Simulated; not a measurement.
**MgO: density, localisation and related maps**

Input file:

```
crystal:
  lattice:
    - [-0.042703, 2.13515, 2.13515]
    - [2.13515, -0.042703, 2.13515]
    - [2.092447, 2.092447, 0.0]
  atoms:
    - { symbol: Mg, position: [0.0, 0.0, 0.0] }
    - { symbol: O, position: [0.5, 0.5, 0.5] }
kpoints:
  mp_grid: { grid: [11, 11, 11] }
scf:
  occupations: { method: fermi_dirac, width: 0.01 }
hamiltonian:
  xc: pbe
  pseudopotentials: { kind: paw }
output:
  forces: true
  stress: true
  eigenvalues: true
  efg: { contact_densities: true }
  write_density: true
  write_potential: true
  elf: true
  volumetric_format: npy
```

Run with:

```sh
dft run input.yaml --threads 1 --pin off --max-ram 2048MiB --backend cpu --events-out ev --progress --plain --runs-dir out
```

Below, planes, directions and counts refer to the conventional cell (a = 2.96 Å, b = 3.08 Å, c = 4.27 Å, α = 90.00°, β = 90.00°, γ = 90.00°).

Space group Immm; changed on purpose from its base cell (xy shear strain of -4 %, PAW files).

These are results of an electronic-structure code, DFT, PBE, PAW with the program's default frozen-core files, scalar-relativistic, not measurements.

Core electrons are frozen (PAW), and the valence fields are smoothed inside the atomic spheres.

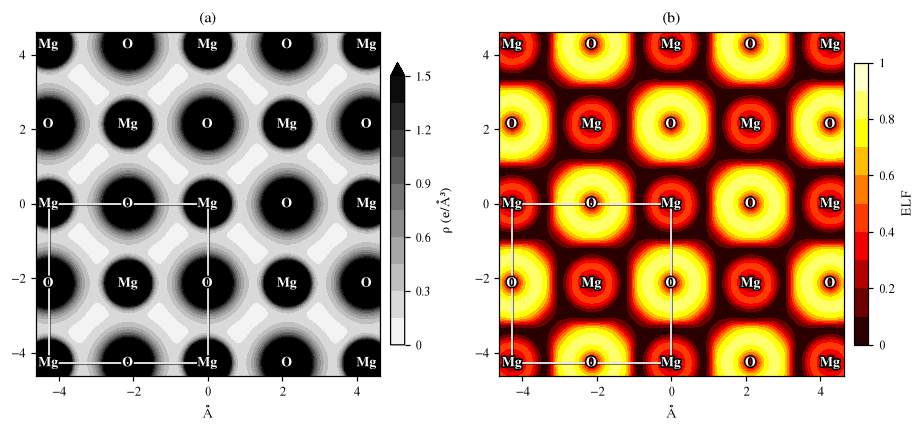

Figure 1. (a) valence electron density; (b) electron localisation function on the (11̄0) plane of the conventional cell.

Interpret the plot.

- Atoms in the plane: Mg and O.
- Mg–O (2.14 Å): the density is about 0.32 e/Å³ at the midpoint; the ELF peaks at about 0.85 in the valence shell of O, 0.6 Å from its nucleus, and is about 0.35 at the midpoint (a largely ionic contact).
- Between the atoms the lowest density in this plane is 0.11 e/Å³.

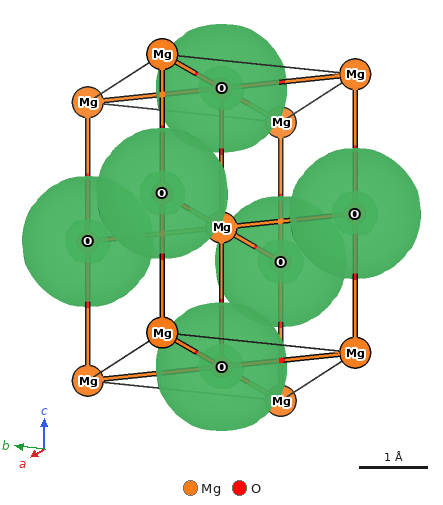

Figure 2. Isosurface of the ELF at 0.65 (green), seen at an oblique angle. Core shells and regions of very low density are left out. Sticks mark near contacts.

Identify the bonds, lone pairs and shells in this picture.

The ELF exceeds this value in two regions wrapped around O (the valence shell of each), counted in one cell of 4 atoms. Any copies at cell faces, edges or corners count once.

Does the calculation give a band gap?

It is gapped, with a Kohn–Sham gap of 4.2 eV on the k-point mesh (the band edges may lie off the mesh, which would make the gap smaller).

The run behind this (2 atoms in its input) took 8.8 s on one thread of Intel Xeon Platinum 8175M (Skylake/Cascade Lake), with a peak memory of 0.43 GiB. The host was shared, and the program was a development build.
